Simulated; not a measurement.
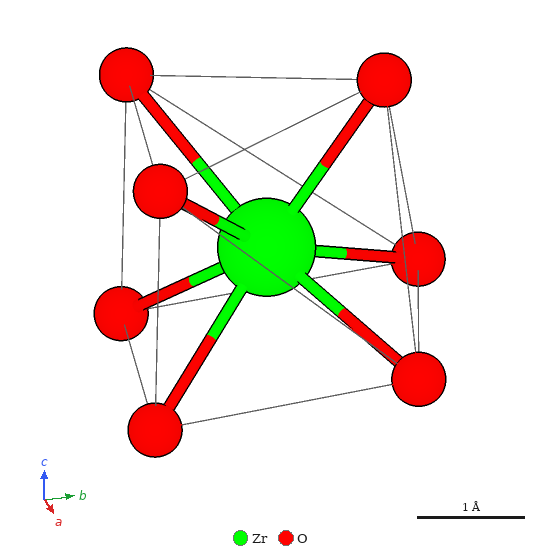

Coordination of Zr in ZrO2 (Pca2_1). Continuous shape measures are computed against ideal polyhedra (0 is ideal; above about 3 the distortion is strong). Origin: the end point of a relaxation with DFT, PBEsol, plane waves, PAW.

What geometry does the central atom have?

ZrO7: a slightly distorted capped trigonal prism (coordination number 7, S = 0.70; next best capped octahedron, S = 1.6).

How long are the bonds?

1 × Zr–O 2.03 Å, 1 × Zr–O 2.13 Å, 1 × Zr–O 2.14 Å, 1 × Zr–O 2.15 Å, 1 × Zr–O 2.15 Å, 1 × Zr–O 2.24 Å and 1 × Zr–O 2.25 Å. The next neighbour, not counted, lies at 3.26 Å.

The PBEsol relaxation behind this (12 atoms in its input) took 9.5 s (wall time) on one NVIDIA H100 GPU, with 2 threads of AMD EPYC 7R13 (Zen 3). The host was shared, and the program was a development build.
